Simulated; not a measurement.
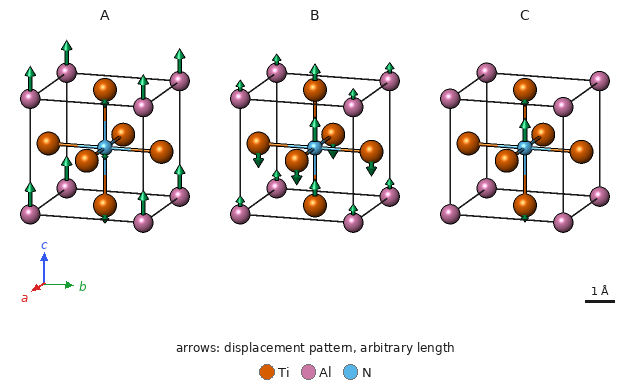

Three optical modes of crystalline Ti3AlN at the zone centre, in no order (one member of each degenerate set). The green arrows are the displacements of the atoms (eigenvector over the root of the mass), of arbitrary overall length and sign. A ball-and-stick model of the cell of the calculation, seen slightly off an axis. Only the shorter bonds are drawn.

All numbers below come from DFT PBE, scalar-relativistic, plane waves, PAW. Settings: plane-wave cutoff 420 eV; k-point mesh 10 × 10 × 10; occupations fermi dirac; smearing width 0.15 eV; no spin polarisation.

The frequencies depend somewhat on the k-mesh and the smearing.

> Rank the modes by frequency, softest first.

B (197 cm⁻¹), A (267 cm⁻¹), C (627 cm⁻¹). B, T₁u: All motion is along c; the kinetic energy is shared as Ti 76 %, N 17 %, Al 7 %. A, T₁u: All motion is along c; the kinetic energy is shared as Al 78 %, Ti 19 %, N 3 %. C, T₁u: All motion is along c; it stretches short N–Ti bonds (2.07 Å); the kinetic energy is shared as N 72 %, Ti 27 %, Al 1 %. The crystal is metallic in this run.

Timing: the PBE phonon run behind this took 56 s on 2 threads of Intel Xeon 6975P-C (Granite Rapids), with a peak memory of 1.8 GiB. Command: `dft run input.yaml --threads 2 --pin off --max-ram 7168MiB --backend cpu --events-out ev --progress --plain --runs-dir out`. The host was shared with other jobs. The program was a development build.
